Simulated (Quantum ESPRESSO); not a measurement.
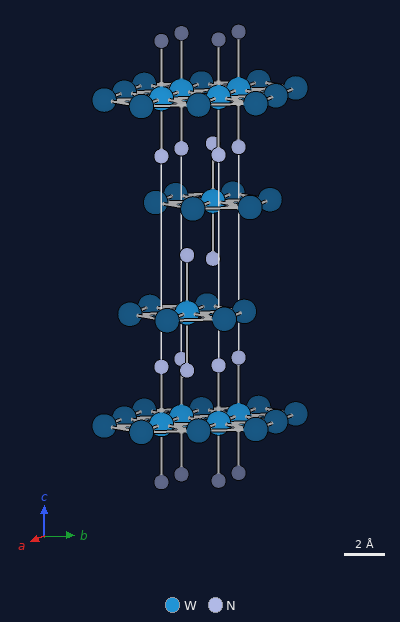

**Figure 1.** The structure as given in the input (ball-and-stick view of the cell 3 times as large as that of the calculation, set on its symmetry axes, seen slightly off an axis; neighbours outside the cell are drawn fainter). An atom can appear more than once, as a periodic image.

Run report: WN₂, single-point calculation

WN₂ (R-3m, 3 atoms in the cell), computed with Kohn-Sham DFT of a periodic cell, LDA, GBRV 1.5 LDA, no spin polarisation (Quantum ESPRESSO 7.5).

The structure derives from an entry of the Crystallography Open Database. The volume is scaled by 1.04.

### What the program printed
```
This program is part of the open-source Quantum ESPRESSO suite
     for quantum simulation of materials; please cite
         "P. Giannozzi et al., J. Phys.:Condens. Matter 21 395502 (2009);
         "P. Giannozzi et al., J. Phys.:Condens. Matter 29 465901 (2017);
         "P. Giannozzi et al., J. Chem. Phys. 152 154105 (2020);
          URL
     in publications or presentations arising from this work. More details at

     Message from routine setup:
     using ibrav=0 with symmetry is DISCOURAGED, use correct ibrav instead

     K-points division:     npool     =       2
     Subspace diagonalization in iterative solution of the eigenvalue problem:
     a serial algorithm will be used

     G-vector sticks info
     --------------------
     sticks:   dense  smooth     PW     G-vecs:    dense   smooth      PW
     Sum        2093    1047    351                44585    15679    3083

     Using Slab Decomposition

     bravais-lattice index     =            0
     lattice parameter (alat)  =      10.9431  a.u.
     unit-cell volume          =     277.5101 (a.u.)^3
     number of atoms/cell      =            3
     number of atomic types    =            2
     number of electrons       =        24.00
     number of Kohn-Sham states=           19
     kinetic-energy cutoff     =      56.0000  Ry
     charge density cutoff     =     448.0000  Ry
     scf convergence threshold =      6.0E-10
     mixing beta               =       0.5000
     number of iterations used =            8  plain     mixing
     Exchange-correlation= SLA  PZ   NOGX NOGC
                           (   1   1   0   0   0   0   0)

     celldm(1)=  10.943118  celldm(2)=   0.000000  celldm(3)=   0.000000
     celldm(4)=   0.000000  celldm(5)=   0.000000  celldm(6)=   0.000000

     crystal axes: (cart. coord. in units of alat)
               a(1) = (   0.252815   0.145963   0.956441 )
               a(2) = (  -0.252815   0.145963   0.956441 )
               a(3) = (   0.000000  -0.291926   0.956441 )

     reciprocal axes: (cart. coord. in units 2 pi/alat)
               b(1) = (  1.977728  1.141842  0.348514 )
               b(2) = ( -1.977728  1.141842  0.348514 )
               b(3) = (  0.000000 -2.283684  0.348514 )

     PseudoPot. # 1 for W  read from file:
     w_lda_v1.2.uspp.F.UPF
     Pseudo is Ultrasoft + core correction, Zval = 14.0
     Generated by new atomic code, or converted to UPF format
     Using radial grid of  923 points,  8 beta functions with:
                l(1) =   0
                l(2) =   0
                l(3) =   0
                l(4) =   1
                l(5) =   1
                l(6) =   2
                l(7) =   2
                l(8) =   3
     Q(r) pseudized with  6 coefficients,  rinner =    1.350   1.350   1.350
                                                       1.350   1.350   1.350
                                                       1.350

     PseudoPot. # 2 for N  read from file:
     n_lda_v1.2.uspp.F.UPF
     Pseudo is Ultrasoft + core correction, Zval =  5.0
     Generated by new atomic code, or converted to UPF format
     Using radial grid of  729 points,  4 beta functions with:
                l(1) =   0
                l(2) =   0
                l(3) =   1
                l(4) =   1
     Q(r) pseudized with  8 coefficients,  rinner =    0.900   0.900   0.900

     atomic species   valence    mass     pseudopotential
     W                14.00   183.84000     W ( 1.00)
     N                 5.00    14.00700     N ( 1.00)

     12 Sym. Ops., with inversion, found

   Cartesian axes

     site n.     atom                  positions (alat units)
         1        W      tau(   1) = (   0.0000000   0.0000000   0.0000000  )
         2        N      tau(   2) = (   0.0000000   0.0000000   2.3614526  )
         3        N      tau(   3) = (  -0.0000000  -0.0000000   0.5078701  )

     number of k points=   146  Fermi-Dirac smearing, width (Ry)=  0.0037

     Number of k-points >= 100: set verbosity='high' to print them.

     Dense  grid:    44585 G-vectors     FFT dimensions: (  75,  75,  75)

     Smooth grid:    15679 G-vectors     FFT dimensions: (  54,  54,  54)

     Initial potential from superposition of free atoms

     starting charge      23.8997, renormalised to      24.0000

     negative rho (up, down):  6.156E-02 0.000E+00
     Starting wfcs are   21 randomized atomic wfcs

     Self-consistent Calculation

     iteration #  1     ecut=    56.00 Ry     beta= 0.50
     Davidson diagonalization with overlap
     ethr =  1.00E-02,  avg # of iterations =  2.1

     Threshold (ethr) on eigenvalues was too large:
     Diagonalizing with lowered threshold

     Davidson diagonalization with overlap
     ethr =  5.38E-04,  avg # of iterations =  1.1

     negative rho (up, down):  6.313E-02 0.000E+00

     total energy              =    -198.87404838 Ry
     estimated scf accuracy    <       0.13307826 Ry

     iteration #  2     ecut=    56.00 Ry     beta= 0.50
     Davidson diagonalization with overlap
     ethr =  5.54E-04,  avg # of iterations =  2.0

     negative rho (up, down):  6.419E-02 0.000E+00

     total energy              =    -198.86303104 Ry
     estimated scf accuracy    <       0.06860504 Ry

     iteration #  3     ecut=    56.00 Ry     beta= 0.50
     Davidson diagonalization with overlap
     ethr =  2.86E-04,  avg # of iterations =  2.2

     negative rho (up, down):  6.469E-02 0.000E+00

     total energy              =    -198.84897153 Ry
     estimated scf accuracy    <       0.59731277 Ry

     iteration #  4     ecut=    56.00 Ry     beta= 0.50
     Davidson diagonalization with overlap
     ethr =  2.86E-04,  avg # of iterations =  1.6

     negative rho (up, down):  6.540E-02 0.000E+00

     total energy              =    -198.89243949 Ry
     estimated scf accuracy    <       0.00057951 Ry

     iteration #  5     ecut=    56.00 Ry     beta= 0.50
     Davidson diagonalization with overlap
     ethr =  2.41E-06,  avg # of iterations =  3.1

     negative rho (up, down):  6.539E-02 0.000E+00

     total energy              =    -198.89253940 Ry
     estimated scf accuracy    <       0.00008914 Ry

     iteration #  6     ecut=    56.00 Ry     beta= 0.50
     Davidson diagonalization with overlap
     ethr =  3.71E-07,  avg # of iterations =  1.5

     negative rho (up, down):  6.529E-02 0.000E+00

     total energy              =    -198.89254678 Ry
     estimated scf accuracy    <       0.00000253 Ry

     iteration #  7     ecut=    56.00 Ry     beta= 0.50
     Davidson diagonalization with overlap
     ethr =  1.06E-08,  avg # of iterations =  4.0

     negative rho (up, down):  6.521E-02 0.000E+00

     total energy              =    -198.89254749 Ry
     estimated scf accuracy    <       0.00000009 Ry

     iteration #  8     ecut=    56.00 Ry     beta= 0.50
     Davidson diagonalization with overlap
     ethr =  3.85E-10,  avg # of iterations =  2.0

     negative rho (up, down):  6.519E-02 0.000E+00

     total energy              =    -198.89254750 Ry
     estimated scf accuracy    <          6.9E-09 Ry

     iteration #  9     ecut=    56.00 Ry     beta= 0.50
     Davidson diagonalization with overlap
     ethr =  2.85E-11,  avg # of iterations =  3.8

     negative rho (up, down):  6.519E-02 0.000E+00

     total energy              =    -198.89254750 Ry
     estimated scf accuracy    <          1.5E-09 Ry

     iteration # 10     ecut=    56.00 Ry     beta= 0.50
     Davidson diagonalization with overlap
     ethr =  6.18E-12,  avg # of iterations =  1.1

     negative rho (up, down):  6.519E-02 0.000E+00

     End of self-consistent calculation

     Number of k-points >= 100: set verbosity='high' to print the bands.

     the Fermi energy is    10.8165 ev

!    total energy              =    -198.89254750 Ry
     estimated scf accuracy    <          8.3E-11 Ry
     smearing contrib. (-TS)   =      -0.00133239 Ry
     internal energy E=F+TS    =    -198.89121511 Ry

     The total energy is F=E-TS. E is the sum of the following terms:
     one-electron contribution =     -41.21172492 Ry
     hartree contribution      =      30.05421834 Ry
     xc contribution           =     -50.66293291 Ry
     ewald contribution        =    -137.07077561 Ry

     convergence has been achieved in  10 iterations

     Computing stress (Cartesian axis) and pressure

     negative rho (up, down):  6.519E-02 0.000E+00
          total   stress  (Ry/bohr**3)                   (kbar)     P=     -312.99
  -0.00237674  -0.00000000  -0.00000000         -349.63       -0.00       -0.00
   0.00000000  -0.00237674  -0.00000000            0.00     -349.63       -0.00
  -0.00000000  -0.00000000  -0.00162949           -0.00       -0.00     -239.71

=------------------------------------------------------------------------------=
   JOB DONE.
=------------------------------------------------------------------------------=
```

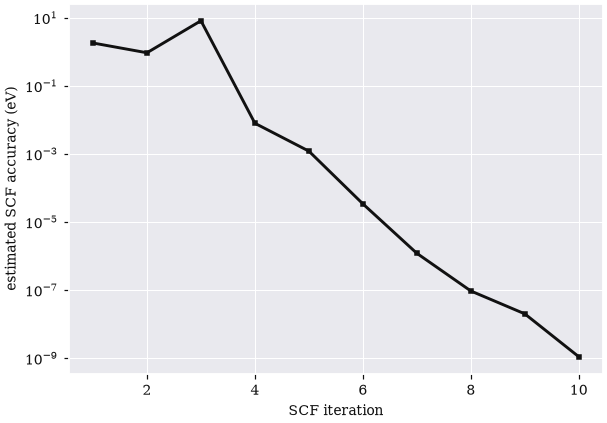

**Figure 2.** Convergence of the self-consistent field: estimated SCF accuracy against the iteration. The field takes 10 iterations in all.

This output came from the following input.

### The input
```
&CONTROL
  calculation = 'scf'
  prefix = 'pwscf'
  outdir = './tmp'
  pseudo_dir = './pseudo'
  tstress = .true.
  disk_io = 'nowf'
/
&SYSTEM
  ibrav = 0
  nat = 3
  ntyp = 2
  ecutwfc = 56
  ecutrho = 448
  nbnd = 19
  occupations = 'smearing'
  smearing = 'fd'
  degauss = 0.00367493
/
&ELECTRONS
  conv_thr = 6d-10
  electron_maxstep = 120
  mixing_beta = 0.5
/
ATOMIC_SPECIES
W    183.8400 w_lda_v1.2.uspp.F.UPF
N     14.0070 n_lda_v1.2.uspp.F.UPF
CELL_PARAMETERS angstrom
   1.4640153385    0.8452496498    5.5386047409
  -1.4640153385    0.8452496498    5.5386047409
   0.0000000000   -1.6904992996    5.5386047409
ATOMIC_POSITIONS crystal
W      0.0000000000    0.0000000000    0.0000000000
N      0.8230000000    0.8230000000    0.8230000000
N      0.1770000000    0.1770000000    0.1770000000
K_POINTS automatic
11 11 11 0 0 0
```

Run as:
```bash
OMP_NUM_THREADS=1 mpirun -n 2 pw.x -nk 2 -in pw.in > pw.out
```

### Summary

- outcome: converged
- space group (tolerance 0.01 Å): R-3m (166)
- electrons treated: 24
- free energy: −2706.0710 eV
- Fermi energy: 10.817 eV
- gap on the k-point mesh: none (metallic)
- pressure: −31.30 GPa
- hardware: 2 threads of Intel Xeon (Granite Rapids), 32 GiB of memory available, shared host
- wall time: 71 s (CPU time 2.4 min)
- peak memory: 0.56 GiB

### Notes

Notes on the run: negative rho. Spin–orbit coupling is left out, which matters for W. The cell is under a tension of 31 GPa at this level, so it is not at its volume of zero pressure.
